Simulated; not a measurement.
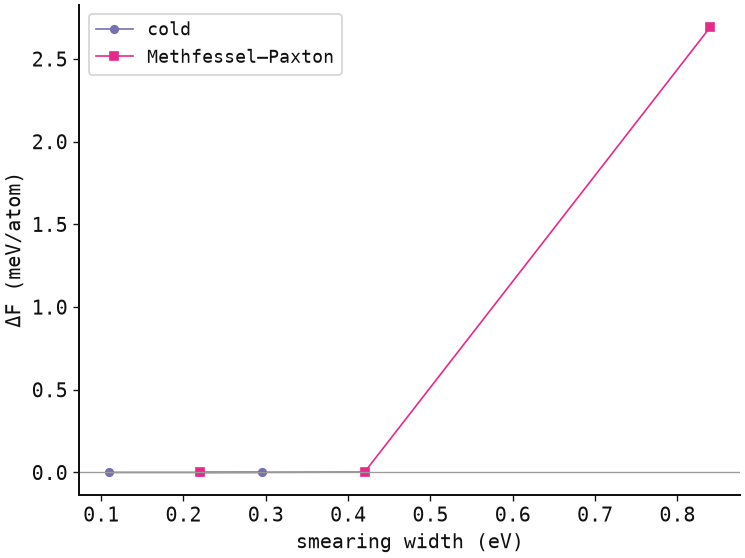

Free energy against smearing width for several smearing schemes.
System: TiO2 (C2/c, 6 atoms in the cell).
Method: DFT PBE, scalar-relativistic, plane waves, PAW; cutoff 420 eV, 8×8×6 k-mesh.
ΔF is counted from the tetrahedron result.

How far does each scheme shift the free energy at its largest width?

Cold smearing: within 1 meV/atom of zero at 0.295 eV. Methfessel–Paxton smearing: 2.7 meV/atom at 0.84 eV.

Timing: 7 timed runs behind this (PBE single point) needed 4.9 to 12 s of wall time each (median 5.1 s), on one thread of Intel Xeon 6975P-C (Granite Rapids). Shared hosts; development build.
